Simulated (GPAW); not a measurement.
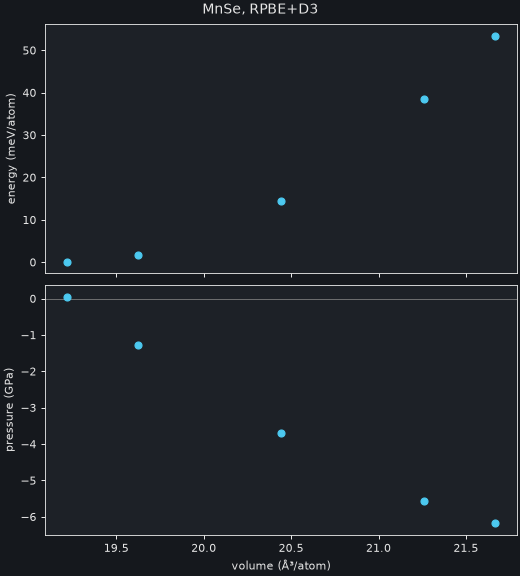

The picture above shows the energy and pressure against volume for MnSe, space group Fm-3m (No. 225).

Cell as given: a = 3.867 Å, b = 3.867 Å, c = 3.867 Å, α = 60.00°, β = 60.00°, γ = 60.00°; 2 atoms.

Method: PAW DFT in plane waves, on a grid or in atomic orbitals, collinear spins; energies at scaled volumes of the given cell, shape and fractions fixed, counted from the fit's minimum, third-order Birch-Murnaghan fit (GPAW 26.7.0). Level: RPBE with D3, collinear spin.

- k mesh: 7×7×7
- occupations: Fermi–Dirac
- smearing width: 0.05 eV
- potentials: GPAW PAW data sets (gpaw data 1.2.1)
- wave cutoff: 600 eV
- program settings: basis pw

The points at volume 20.03 Å³/atom and 20.85 Å³/atom are left out of the plot. What values does the calculation give there?

```
volume (Å³/atom)  energy (meV/atom)  pressure (GPa)
           20.03               6.48           -2.55
           20.85              25.27           -4.73
```

Caveats: the fit and the printed pressures don't fully agree, or the minimum lies near the end of the range.

Time and hardware: the RPBE+D3 equation of state behind this (2 atoms in its input) took 2.5 min of wall time on one thread of Intel Xeon Platinum 8488C (Sapphire Rapids). The host was shared, so the time is rough.
